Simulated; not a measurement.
System: SrCu₂As₂.

```cif
data_structure
_symmetry_space_group_name_H-M 'P 1'
_symmetry_Int_Tables_number 1
_cell_length_a 4.1346
_cell_length_b 4.1346
_cell_length_c 10.8311
_cell_angle_alpha 90.000
_cell_angle_beta 90.000
_cell_angle_gamma 90.000
_cell_volume 185.15
loop_
_atom_site_label
_atom_site_type_symbol
_atom_site_fract_x
_atom_site_fract_y
_atom_site_fract_z
_atom_site_occupancy
Sr1 Sr 0.00000 0.00000 0.00000 1
Sr2 Sr 0.50000 0.50000 0.50000 1
As1 As 0.00000 0.00000 0.37334 1
As2 As 0.50000 0.50000 0.87334 1
As3 As 0.00000 0.00000 0.62666 1
As4 As 0.50000 0.50000 0.12666 1
Cu1 Cu 0.00000 0.50000 0.25000 1
Cu2 Cu 0.50000 0.00000 0.75000 1
Cu3 Cu 0.50000 0.00000 0.25000 1
Cu4 Cu 0.00000 0.50000 0.75000 1
```

Space group I4/mmm; a cell that goes back to a database of computed crystals (as listed there, or changed since), not necessarily the ambient phase.

Method: Kohn-Sham DFT of a periodic cell, revPBE with D4, built-in PAW.

**What will maps of the valence pseudo-density and electron localisation function show?**

Cu–As (2.46 Å): ρ is about 0.4 e/Å³ halfway; the ELF is about 0.45 at the midpoint.
Sr–Cu (3.41 Å): ρ is about 0.08 e/Å³ halfway; the ELF is about 0.10 at the midpoint; no shared electron pair shows on this line.

**Metal or insulator at this level of theory?**

It is gapless in this calculation (a metal or semimetal).

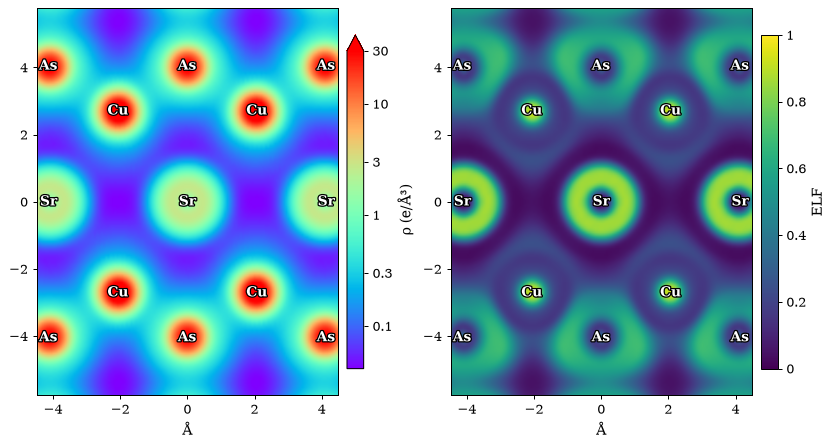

Computed valence pseudo-density and electron localisation function on the (010) plane of the conventional cell, in this order. 

Time and hardware: the revPBE+D4 cell relaxation behind this (5 atoms in its input) took 39 s of wall time on 2 threads of Intel Xeon Platinum 8488C (Sapphire Rapids), with a peak memory of 0.69 GiB. Command: `dft run input.yaml --threads 2 --pin off --max-ram 5632MiB --backend cpu --events-out ev --progress --plain --runs-dir out`. The host was shared with other jobs. The program was a development build.
